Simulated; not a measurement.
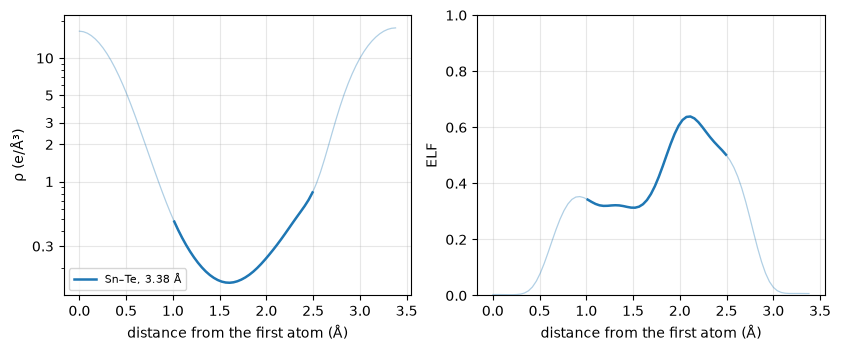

Figure. SnTe. Valence pseudo-density and ELF along straight lines between neighbouring atoms. Thin, pale parts lie inside the atomic spheres.

Space group Pm-3m; a structure from a database of computed crystals, not necessarily the ambient phase.

The calculation used an electronic-structure code, Kohn-Sham DFT of a periodic cell, PBE, built-in PAW.

The density is the valence pseudo-density of a PAW calculation; it isn't the true density close to the nuclei.

### What can be read from the curves?

Sn–Te (3.38 Å): the density is about 0.16 e/Å³ at the midpoint; the ELF peaks at about 0.65 in the valence shell of Te, 1.3 Å from its nucleus, and drops to about 0.30 between the two atoms.

The PBE single point behind this (2 atoms in its input) took 1.8 s of wall time on 2 threads of Arm Neoverse N1, with a peak memory of 0.32 GiB. The host was shared, and the program was a development build.
